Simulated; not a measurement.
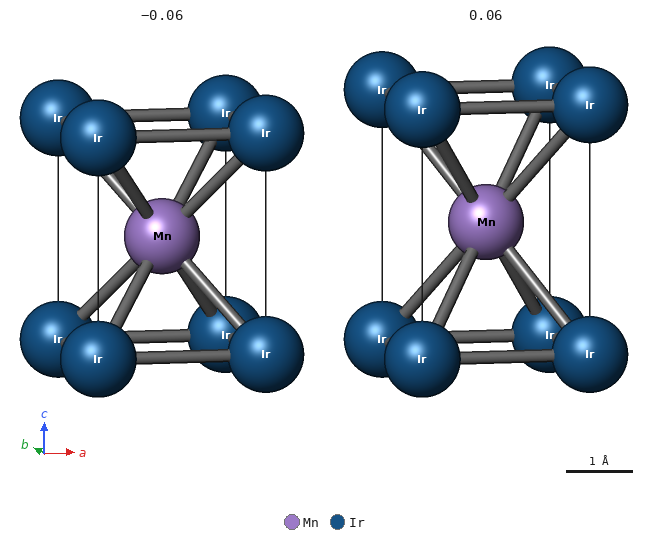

Solid MnIr (set up in P4/mmm), under strain along c alone (the other axes held, atoms fixed by symmetry), with energies (extrapolated to zero smearing) counted from the relaxed crystal, which is the row at zero. The picture shows the first and the last member. The picture is a ball-and-stick view of the cell of the calculation, seen slightly off an axis.

Computed with an electronic-structure code: DFT PBEsol, scalar-relativistic, plane waves, PAW. Set-up: plane-wave cutoff 420 eV; k-point mesh 16 × 16 × 12; occupations gaussian; smearing width 0.1 eV; collinear spin.

| strain | energy (meV/atom) | a (Å) | c (Å) |
| --- | --- | --- | --- |
| −0.06 | 82.47 | 2.624 | 3.398 |
| −0.04 | 35.39 | 2.624 | 3.470 |
| −0.02 | ? | ? | ? |
| 0.0 | 0.00 | 2.624 | 3.615 |
| 0.02 | 7.79 | 2.624 | 3.687 |
| 0.04 | 29.74 | 2.624 | 3.759 |
| 0.06 | 64.05 | 2.624 | 3.831 |

Estimate the missing row from the others, and compare with the calculation.

Answer. A parabola through three neighbouring rows (−0.06, −0.04, 0.0) gives, with Lagrange weights, (−0.3333)(82.47) + (1.0000)(35.39) + (0.3333)(0.00) = 7.90 meV/atom. The calculation gives 8.55 meV/atom (a = 2.624 Å, c = 3.542 Å). The estimate is 0.65 meV/atom too low. From the first member to the last: Ir–Mn 2.516 → 2.667 Å.

The whole series:

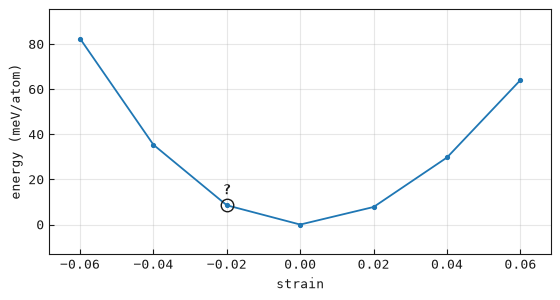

The cells carry a magnetic moment (1.0 to 1.3 μB per cell, summed over the sites, first to last member); only the order that this cell allows was tried.

Timing: 7 of the runs behind this (PBEsol single point; inputs of 2 atoms) took 15 to 36 s of wall time each (median 17 s), on one thread (processor not recorded). The program was a development build.
